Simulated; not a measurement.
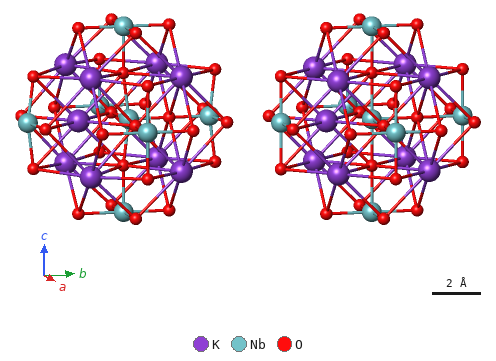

Two geometries of a defect cell of composition K$_{9}$Nb$_{8}$O$_{23}$, drawn at one scale. One is the start of a relaxation, the other its converged end. The picture is a ball-and-stick view of the atoms within 5.0 Å of the atom that moves most (axes of the cell of the calculation (origin shifted)), seen slightly off an axis.

Level of theory: DFT PBEsol, scalar-relativistic, plane waves, PAW. Settings: plane-wave cutoff 420 eV; k-point mesh 2 × 2 × 2; occupations gaussian; smearing width 0.01 eV; mesh shifted by (0.5, 0.5, 0.5); collinear spin; atoms relaxed in a fixed cell; force threshold 0.025 eV/Å; at most 45 steps.

### Which of the two is the end point?

The left one is the relaxed one. Case: K on a O site (c), charge +0, atoms relaxed at the host's cell. After 5 geometry steps the energy has fallen by 3.236 eV per cell of the calculation. Largest force component: 13 eV/Å at the start, 0.013 eV/Å at the end. The largest moves, 0.22 Å, are those of Nb atoms. By element the largest moves are Nb 0.22 Å, K 0.17 Å, O 0.02 Å. The cell doesn't change. Among the contacts that change: K–Nb 3.452 → 3.718 Å, K–Nb 1.993 → 2.218 Å, Nb–O 1.993 → 1.769 Å, K–K 2.819 → 2.984 Å. Bond angles that change, for instance: O–Nb–O 180.0° → 165.8°, O–Nb–O 90.0° → 97.1°.

Limits of the set-up: the periodic images lie only 8.0 Å apart, so the values are limited by the cell's size.

Run time: the PBEsol relaxation behind this (40 atoms in its input) took 62 s (wall time) on 4 threads of Arm Neoverse V1, with a peak memory of 1.2 GiB. The command was `dft run input.yaml --threads 4 --pin off --max-ram 6144MiB --backend cpu --events-out ev --progress --plain --runs-dir out`. The machine was shared with other jobs. The program was a development build.
